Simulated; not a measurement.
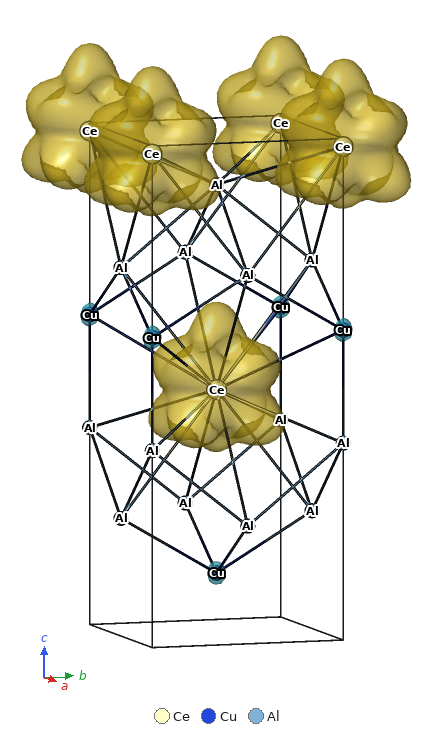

Figure. CeAl3Cu. Isosurfaces of the spin density at +0.005 (yellow) and −0.005 e/Å³ (cyan), seen slightly off an axis. Sticks mark near contacts.

Space group I4mm; a structure from a database of computed crystals, not necessarily the ambient phase; the SCF solution may not be the lowest one; no Hubbard U on the f states and no spin–orbit coupling; spin-polarised.

All numbers below come from an electronic-structure code, Kohn-Sham DFT of a periodic cell, PBE, built-in PAW.

In a PAW calculation such maps are meaningful between the atoms, not at the nuclei.

**Where is the spin, and how is it ordered?**

The spin density sits on Ce: +0.7 μB (×2) in one cell of 10 atoms: parallel moments, as they must be, since the calculation's own cell holds one magnetic site. The cell of the calculation (5 atoms) carries 0.7 μB of net spin moment.

Timing: the PBE single point behind this (5 atoms in its input) took 27 s of wall time on 2 threads of Intel Xeon 6975P-C (Granite Rapids), with a peak memory of 0.74 GiB. The host was shared, and the program was a development build.
